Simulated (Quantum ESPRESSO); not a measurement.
**Single-point calculation of Ru**

Ru (2 atoms in the cell), computed with Kohn-Sham DFT of a periodic cell, LDA, GBRV 1.5 LDA, no spin polarisation (Quantum ESPRESSO 7.5).

The structure derives from an entry of the Crystallography Open Database.

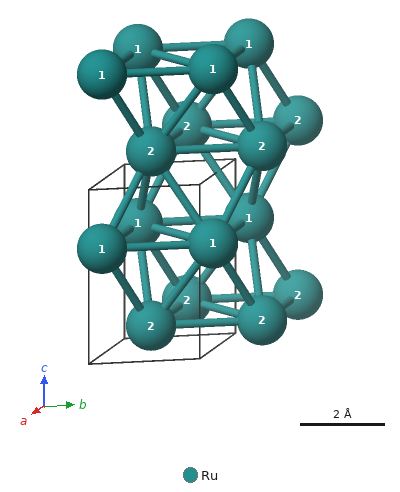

**Figure 1.** The structure as given in the input (ball-and-stick view of the cell of the calculation, repeated 2 × 2 × 2, seen slightly off an axis; atoms are numbered from 1 in the order of the input). Near neighbours in the crystal (not all of them lie inside the picture): Ru has 12 Ru at 2.64 to 2.71 Å.

## Input
```
&CONTROL
  calculation = 'scf'
  prefix = 'pwscf'
  outdir = './tmp'
  pseudo_dir = './pseudo'
  tprnfor = .true.
  tstress = .true.
  disk_io = 'nowf'
/
&SYSTEM
  ibrav = 0
  nat = 2
  ntyp = 1
  ecutwfc = 45
  ecutrho = 720
  nbnd = 24
  occupations = 'smearing'
  smearing = 'mv'
  degauss = 0.00999582
/
&ELECTRONS
  conv_thr = 4d-10
  electron_maxstep = 120
  mixing_beta = 0.5
/
ATOMIC_SPECIES
Ru   101.0700 ru_lda_v1.2.uspp.F.UPF
CELL_PARAMETERS angstrom
   2.7058000000    0.0000000000    0.0000000000
  -1.3529000000    2.3432915376    0.0000000000
   0.0000000000    0.0000000000    4.2819000000
ATOMIC_POSITIONS crystal
Ru     0.6707950000    0.3370010000    0.7501480000
Ru     0.3350960000    0.6705620000    0.2493440000
K_POINTS automatic
9 9 5 0 0 0
```

Launched with:
```bash
OMP_NUM_THREADS=1 pw.x -in pw.in > pw.out
```

## The program's output
```
This program is part of the open-source Quantum ESPRESSO suite
     for quantum simulation of materials; please cite
         "P. Giannozzi et al., J. Phys.:Condens. Matter 21 395502 (2009);
         "P. Giannozzi et al., J. Phys.:Condens. Matter 29 465901 (2017);
         "P. Giannozzi et al., J. Chem. Phys. 152 154105 (2020);
          URL
     in publications or presentations arising from this work. More details at

     G-vector sticks info
     --------------------
     sticks:   dense  smooth     PW     G-vecs:    dense   smooth      PW
     Sum        1285     313    109                59757     7415    1387

     Using Slab Decomposition

     bravais-lattice index     =            0
     lattice parameter (alat)  =       5.1132  a.u.
     unit-cell volume          =     183.2125 (a.u.)^3
     number of atoms/cell      =            2
     number of atomic types    =            1
     number of electrons       =        32.00
     number of Kohn-Sham states=           24
     kinetic-energy cutoff     =      45.0000  Ry
     charge density cutoff     =     720.0000  Ry
     scf convergence threshold =      4.0E-10
     mixing beta               =       0.5000
     number of iterations used =            8  plain     mixing
     Exchange-correlation= SLA  PZ   NOGX NOGC
                           (   1   1   0   0   0   0   0)

     celldm(1)=   5.113221  celldm(2)=   0.000000  celldm(3)=   0.000000
     celldm(4)=   0.000000  celldm(5)=   0.000000  celldm(6)=   0.000000

     crystal axes: (cart. coord. in units of alat)
               a(1) = (   1.000000   0.000000   0.000000 )
               a(2) = (  -0.500000   0.866025   0.000000 )
               a(3) = (   0.000000   0.000000   1.582489 )

     reciprocal axes: (cart. coord. in units 2 pi/alat)
               b(1) = (  1.000000  0.577350 -0.000000 )
               b(2) = (  0.000000  1.154701  0.000000 )
               b(3) = (  0.000000 -0.000000  0.631916 )

     PseudoPot. # 1 for Ru read from file:
     ru_lda_v1.2.uspp.F.UPF
     Pseudo is Ultrasoft + core correction, Zval = 16.0
     Generated by new atomic code, or converted to UPF format
     Using radial grid of  967 points,  6 beta functions with:
                l(1) =   0
                l(2) =   0
                l(3) =   1
                l(4) =   1
                l(5) =   2
                l(6) =   2
     Q(r) pseudized with  8 coefficients,  rinner =    1.300   1.300   1.300
                                                       1.300   1.300

     atomic species   valence    mass     pseudopotential
     Ru               16.00   101.07000     Ru( 1.00)

     No symmetry found

   Cartesian axes

     site n.     atom                  positions (alat units)
         1        Ru     tau(   1) = (   0.5022945   0.2918514   1.1871013  )
         2        Ru     tau(   2) = (  -0.0001850   0.5807237   0.3945843  )

     number of k points=   203  Marzari-Vanderbilt smearing, width (Ry)=  0.0100

     Number of k-points >= 100: set verbosity='high' to print them.

     Dense  grid:    59757 G-vectors     FFT dimensions: (  45,  45,  72)

     Smooth grid:     7415 G-vectors     FFT dimensions: (  24,  24,  36)

     Initial potential from superposition of free atoms

     starting charge      30.0000, renormalised to      32.0000

     negative rho (up, down):  1.430E-01 0.000E+00
     Starting wfcs are   26 randomized atomic wfcs

     Self-consistent Calculation

     iteration #  1     ecut=    45.00 Ry     beta= 0.50
     Davidson diagonalization with overlap
     ethr =  1.00E-02,  avg # of iterations =  4.9

     negative rho (up, down):  1.411E-01 0.000E+00

     total energy              =    -388.27224643 Ry
     estimated scf accuracy    <       2.50599637 Ry

     iteration #  2     ecut=    45.00 Ry     beta= 0.50
     Davidson diagonalization with overlap
     ethr =  7.83E-03,  avg # of iterations =  2.0

     negative rho (up, down):  1.415E-01 0.000E+00

     total energy              =    -388.87168910 Ry
     estimated scf accuracy    <       0.03113879 Ry

     iteration #  3     ecut=    45.00 Ry     beta= 0.50
     Davidson diagonalization with overlap
     ethr =  9.73E-05,  avg # of iterations =  3.8

     negative rho (up, down):  1.408E-01 0.000E+00

     total energy              =    -388.87842520 Ry
     estimated scf accuracy    <       0.00047932 Ry

     iteration #  4     ecut=    45.00 Ry     beta= 0.50
     Davidson diagonalization with overlap
     ethr =  1.50E-06,  avg # of iterations =  5.4

     negative rho (up, down):  1.405E-01 0.000E+00

     total energy              =    -388.87851923 Ry
     estimated scf accuracy    <       0.00001759 Ry

     iteration #  5     ecut=    45.00 Ry     beta= 0.50
     Davidson diagonalization with overlap
     ethr =  5.50E-08,  avg # of iterations =  3.0

     negative rho (up, down):  1.402E-01 0.000E+00

     total energy              =    -388.87852404 Ry
     estimated scf accuracy    <       0.00000248 Ry

     iteration #  6     ecut=    45.00 Ry     beta= 0.50
     Davidson diagonalization with overlap
     ethr =  7.74E-09,  avg # of iterations =  2.0

     negative rho (up, down):  1.402E-01 0.000E+00

     total energy              =    -388.87852389 Ry
     estimated scf accuracy    <       0.00000214 Ry

     iteration #  7     ecut=    45.00 Ry     beta= 0.50
     Davidson diagonalization with overlap
     ethr =  6.70E-09,  avg # of iterations =  1.1

     negative rho (up, down):  1.400E-01 0.000E+00

     total energy              =    -388.87852400 Ry
     estimated scf accuracy    <       0.00000465 Ry

     iteration #  8     ecut=    45.00 Ry     beta= 0.50
     Davidson diagonalization with overlap
     ethr =  6.70E-09,  avg # of iterations =  1.0

     negative rho (up, down):  1.400E-01 0.000E+00

     total energy              =    -388.87852435 Ry
     estimated scf accuracy    <       0.00000002 Ry

     iteration #  9     ecut=    45.00 Ry     beta= 0.50
     Davidson diagonalization with overlap
     ethr =  4.78E-11,  avg # of iterations =  3.2

     negative rho (up, down):  1.400E-01 0.000E+00

     total energy              =    -388.87852435 Ry
     estimated scf accuracy    <          6.0E-10 Ry

     iteration # 10     ecut=    45.00 Ry     beta= 0.50
     Davidson diagonalization with overlap
     ethr =  1.86E-12,  avg # of iterations =  3.4

     negative rho (up, down):  1.400E-01 0.000E+00

     End of self-consistent calculation

     Number of k-points >= 100: set verbosity='high' to print the bands.

     the Fermi energy is    23.5624 ev

!    total energy              =    -388.87852435 Ry
     estimated scf accuracy    <          7.0E-11 Ry
     smearing contrib. (-TS)   =      -0.00026977 Ry
     internal energy E=F+TS    =    -388.87825458 Ry

     The total energy is F=E-TS. E is the sum of the following terms:
     one-electron contribution =     -65.55549611 Ry
     hartree contribution      =      56.19537256 Ry
     xc contribution           =     -51.53453264 Ry
     ewald contribution        =    -327.98359838 Ry

     convergence has been achieved in  10 iterations

     negative rho (up, down):  1.400E-01 0.000E+00

     Forces acting on atoms (cartesian axes, Ry/au):

     atom    1 type  1   force =    -0.00139458    0.00010096   -0.00159969
     atom    2 type  1   force =     0.00139458   -0.00010096    0.00159969

     Total force =     0.003005     Total SCF correction =     0.000009

     Computing stress (Cartesian axis) and pressure

     negative rho (up, down):  1.400E-01 0.000E+00
          total   stress  (Ry/bohr**3)                   (kbar)     P=     -126.82
  -0.00085003   0.00001816   0.00000014         -125.04        2.67        0.02
   0.00001816  -0.00084693  -0.00000001            2.67     -124.59       -0.00
   0.00000014  -0.00000001  -0.00088945            0.02       -0.00     -130.84

=------------------------------------------------------------------------------=
   JOB DONE.
=------------------------------------------------------------------------------=
```

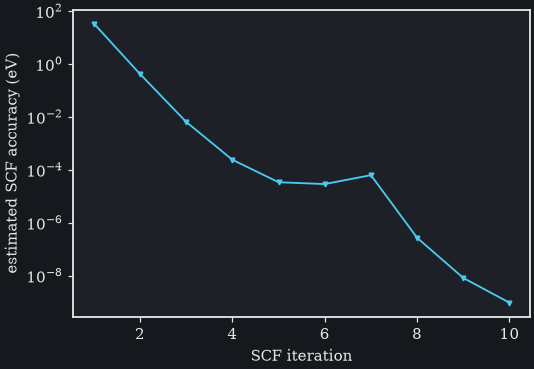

**Figure 2.** Convergence of the self-consistent field: estimated SCF accuracy against the iteration. The field takes 10 iterations in all.

## Results in brief

| quantity | value |
| --- | --- |
| outcome | converged |
| space group (tolerance 0.01 Å) | C2/m (12) |
| electrons treated | 32 |
| free energy | −5290.9619 eV |
| Fermi energy | 23.562 eV |
| gap on the k-point mesh | none (metallic) |
| pressure | −12.68 GPa |
| largest force (length of the vector) | 0.055 eV/Å |
| hardware | 1 thread of Intel Xeon @ 2.70GHz, 189 GiB of memory available, shared host |
| wall time | 71 s |
| peak memory | 0.31 GiB |

## Notes

Notes on the run: negative rho. The cell is under a tension of 12.7 GPa at this level, so it is not at its equilibrium volume.
